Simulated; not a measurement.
System: InGaN₂, space group P3m1 (No. 156).

Starting cell:
```xyz
8
Lattice="3.3536 0.0000 0.0000 -1.6768 2.9043 0.0000 0.0000 0.0000 10.9994" Properties=species:S:1:pos:R:3 pbc="T T T"
In    0.0000    0.0000    5.4838
In    0.0000    0.0000   10.9835
Ga    1.6768    0.9681    2.7274
Ga    1.6768    0.9681    8.2271
N     1.6768    0.9681    0.8030
N     1.6768    0.9681    6.3027
N     0.0000    0.0000    3.3139
N     0.0000    0.0000    8.8136
```

Displacement pattern for amplitude 1 (x, y, z for each atom, in the order of the cell):
```csv
atom,x,y,z
In1,0.00,1.00,0.00
In2,0.00,-1.00,0.00
Ga3,0.00,-0.61,0.00
Ga4,0.00,0.61,0.00
N5,0.00,-0.94,0.00
N6,0.00,0.94,0.00
N7,0.00,-0.53,0.00
N8,0.00,0.53,0.00
```

Calculation: a normal mode of the cell frozen into a crystal at growing amplitude, by plane-wave density functional theory with PAW datasets, free energies less that of the undisturbed cell; scalar-relativistic. Level: PBEsol, no spin polarisation.

| setting | value |
| --- | --- |
| wave cutoff | 420 eV |
| k mesh | 12×12×4 |
| occupations | Gaussian |
| smearing width | 0.03 eV |
| k shift | (0, 0, 0) (mesh steps) |
| start | relaxed |

The points at mode amplitude −0.225, −0.075, 0.15 and 0.3 follow from computed ones by symmetry.

Predict the energy change and force along the mode against mode amplitude. The mode amplitude takes the values −0.3000, −0.2250, −0.1500, −0.0750, 0.0000, 0.0375, 0.0750, 0.1125, 0.1500, 0.1875, 0.2250, 0.2625, 0.3000 Å.

The energy rises on both sides of the starting structure, which is therefore the lowest of these points. The energy change is 229.0 meV/cell at mode amplitude −0.3000 Å and 229.0 meV/cell at 0.3000 Å; the lowest computed point is at mode amplitude 0.0000 Å (0.0 meV/cell), and no other minimum shows. The force along the mode falls from 1.56 eV/Å at mode amplitude −0.3000 Å to −1.56 eV/Å at 0.3000 Å, and changes sign near 0.000 Å. The harmonic force constant k (E = k x²/2 near the start) is 4.94 eV/Å². The phonon wavenumber is 65.3 cm⁻¹.

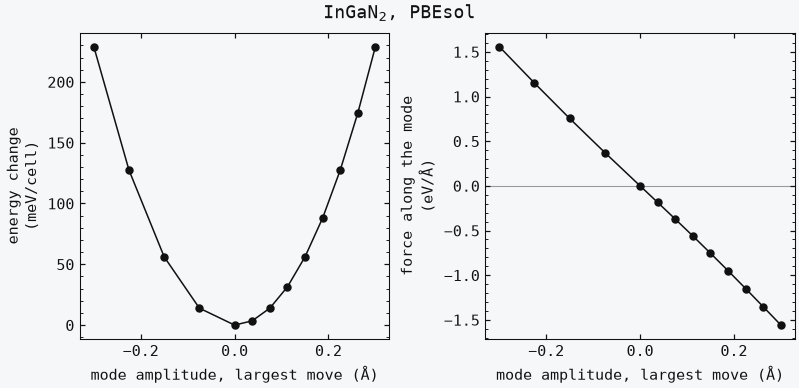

Timing: 9 of the runs behind this (PBEsol single point; inputs of 8 atoms) took 22 to 41 s of wall time each (median 39 s), on 2 threads of Arm Neoverse V1. Launch command: `dft run input.yaml --threads 2 --pin off --max-ram 5120MiB --backend cpu --events-out ev --progress --plain --runs-dir out`. The hosts were shared, and the program was a development build.
